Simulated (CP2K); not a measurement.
# Energy of N along an even scaling of the cell

System: N (4 atoms in the cell).
Method: Kohn-Sham DFT of a periodic cell, PBE, GTH-PBE with UZH-TZVP basis, no spin polarisation (CP2K 2026.2).

The 6 runs differ only in the geometry, by an even scaling of the cell at fixed fractional positions. The structure derives from a Materials Project entry.

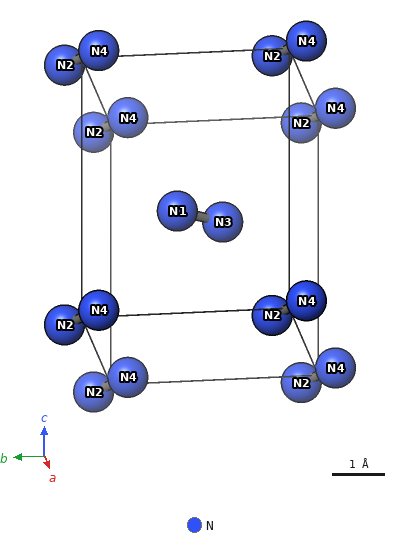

Figure 1. The structure of run 4 (ball-and-stick view of the cell of the calculation, seen at an oblique angle; atoms are numbered from 1 in the order of the input).

**Input of run 4**
```
&GLOBAL
  PROJECT n_eos
  RUN_TYPE ENERGY_FORCE
  PRINT_LEVEL LOW
&END GLOBAL
&FORCE_EVAL
  METHOD QS
  STRESS_TENSOR ANALYTICAL
  &DFT
    BASIS_SET_FILE_NAME BASIS_MOLOPT_UZH
    POTENTIAL_FILE_NAME POTENTIAL_UZH
    WFN_RESTART_FILE_NAME previous-RESTART.kp
    &MGRID
      CUTOFF 450
      REL_CUTOFF 60
      NGRIDS 5
    &END MGRID
    &QS
      METHOD GPW
      EPS_DEFAULT 1.0E-10
    &END QS
    &KPOINTS
      SCHEME MONKHORST-PACK 7 7 5
      GAMMA_CENTERED T
      SYMMETRY T
      SYMMETRY_BACKEND SPGLIB
    &END KPOINTS
    &SCF
      SCF_GUESS RESTART
      EPS_SCF 1.0E-6
      MAX_SCF 100
      ADDED_MOS 14
      CHOLESKY OFF
      EPS_EIGVAL 1.0E-7
      &DIAGONALIZATION ON
        ALGORITHM STANDARD
      &END DIAGONALIZATION
      &MIXING ON
        METHOD BROYDEN_MIXING
        ALPHA 0.4
        BETA 1.5
        NBUFFER 8
      &END MIXING
      &SMEAR ON
        METHOD FERMI_DIRAC
        ELECTRONIC_TEMPERATURE [K] 580.226
      &END SMEAR
    &END SCF
    &XC
      &XC_FUNCTIONAL
        &GGA_X_PBE
        &END GGA_X_PBE
        &GGA_C_PBE
        &END GGA_C_PBE
      &END XC_FUNCTIONAL
    &END XC
    &PRINT
      &KPOINTS ON
      &END KPOINTS
      &MULLIKEN ON
      &END MULLIKEN
      &MO ON
        ENERGIES T
        OCCUPATION_NUMBERS T
        &EACH
          QS_SCF 0
        &END EACH
        ADD_LAST NUMERIC
      &END MO
    &END PRINT
  &END DFT
  &SUBSYS
    &CELL
      A 4.1111095263 0.0000000000 0.0000000000
      B 0.0000000000 4.1111095263 0.0000000000
      C 0.0000000000 0.0000000000 5.3813176808
      PERIODIC XYZ
    &END CELL
    &COORD
      SCALED
      N   0.4042752000 0.5957248000 0.5000000000
      N   0.0957248000 0.0957248000 0.0000000000
      N   0.5957248000 0.4042752000 0.5000000000
      N   0.9042752000 0.9042752000 0.0000000000
    &END COORD
    &KIND N
      BASIS_SET TZVP-MOLOPT-PBE-GTH-q5
      POTENTIAL GTH-PBE-q5
    &END KIND
    &PRINT
      &ATOMIC_COORDINATES ON
      &END ATOMIC_COORDINATES
      &CELL ON
      &END CELL
      &SYMMETRY ON
      &END SYMMETRY
    &END PRINT
  &END SUBSYS
  &PRINT
    &FORCES ON
    &END FORCES
    &STRESS_TENSOR ON
    &END STRESS_TENSOR
  &END PRINT
&END FORCE_EVAL
```

Command:
```bash
OMP_NUM_THREADS=1 cp2k.psmp -i n_eos.inp -o n_eos.out
```

Run 3 differs from it as follows:
```diff
-      A 4.1111095263 0.0000000000 0.0000000000
-      B 0.0000000000 4.1111095263 0.0000000000
-      C 0.0000000000 0.0000000000 5.3813176808
+      A 4.0566513322 0.0000000000 0.0000000000
+      B 0.0000000000 4.0566513322 0.0000000000
+      C 0.0000000000 0.0000000000 5.3100335565
```

**Results, with one run withheld**

```csv
run,volume per atom (Å³),"free energy per atom, from the lowest run given (meV)",pressure (GPa),gap on the mesh (eV)
1,20.954,26.15,5.71,7.14
2,21.400,12.82,3.90,7.09
3,21.846,?,?,?
4,22.738,0.00,−0.62,6.95
5,23.184,3.49,−1.87,6.91
6,23.629,10.30,−3.01,6.86
```

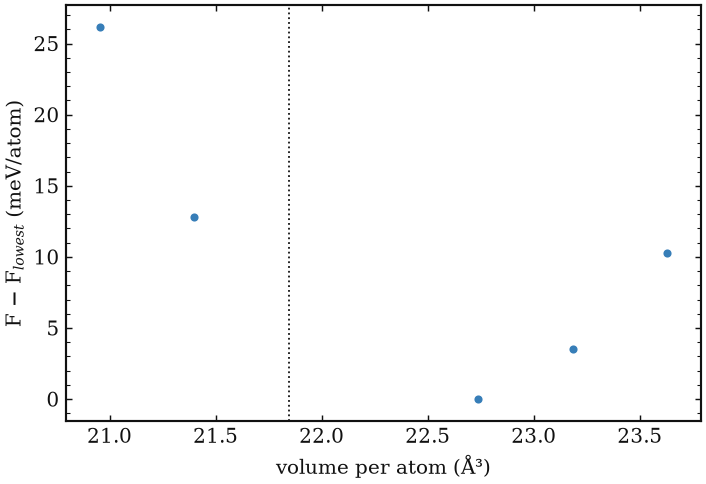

Figure 2. Free energy per atom of the runs given; the dotted line marks run 3.

What should run 3 give?

A cubic polynomial in V^(−2/3) (the Birch–Murnaghan form), fitted to the 5 runs given, misses them by under 0.01 meV per atom. With x = V^(−2/3) − 0.12607 Å⁻², it reads F = −0.052894 + 989.64 x + 6.9227e+05 x² − 1.0685e+06 x³ (meV per atom). At run 3 it gives 4.29 meV per atom, and the run itself gives 4.29. The slope of the fit gives a pressure −dF/dV of 2.25 GPa there, and the run prints 2.25 GPa. The fit has its minimum at 22.531 Å³ per atom, where V d²F/dV² gives 69 GPa. Cell shape and fractional positions are held, so this is the stiffness under even scaling; the relaxed bulk modulus wasn't computed and can be far lower in a crystal of layers, chains or molecules like this one. The gap on the mesh goes, without turning, from 7.14 eV in run 1 to 6.86 eV in run 6; run 3 has 7.05 eV. These are gaps of this functional on this mesh, which can miss the band edges; they aren't the measured gap.

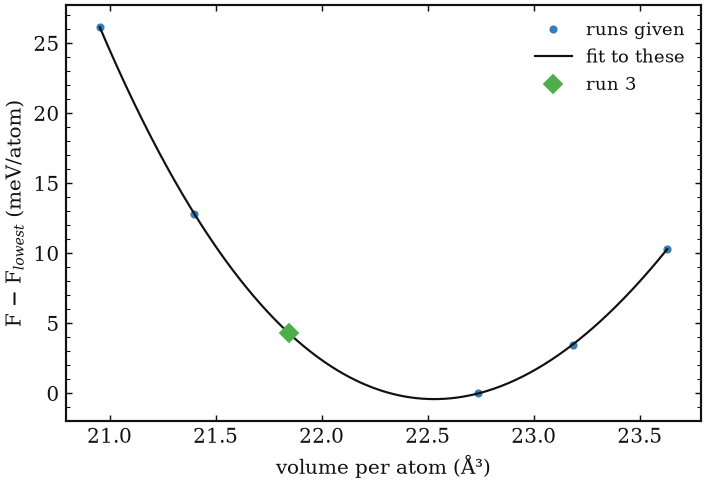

Figure 3. The fit and the withheld run.

**Some lines of the output (run 3)**
```
[...]
 MO| Band gap:            0.290926 a.u.          7.916509 eV
 MO| Band gap:            0.291375 a.u.          7.928729 eV
 MO| Band gap:            0.291655 a.u.          7.936342 eV
 MO| Band gap:            0.292976 a.u.          7.972278 eV
 MO| Band gap:            0.294475 a.u.          8.013064 eV
 MO| Band gap:            0.295771 a.u.          8.048335 eV
 MO| Band gap:            0.294389 a.u.          8.010723 eV
 MO| Band gap:            0.296829 a.u.          8.077118 eV
 MO| Band gap:            0.302179 a.u.          8.222712 eV
 MO| Band gap:            0.294619 a.u.          8.016981 eV
 MO| Band gap:            0.296124 a.u.          8.057933 eV
 MO| Band gap:            0.299409 a.u.          8.147330 eV
 MO| Band gap:            0.293474 a.u.          7.985827 eV
 MO| Band gap:            0.294608 a.u.          8.016702 eV
```

Cost: 6 timed runs behind this (PBE single point; inputs of 4 atoms) needed 7.3 to 8.6 s of wall time each (median 7.8 s), on one thread of Arm Neoverse V1. The hosts were shared, so the times are rough.
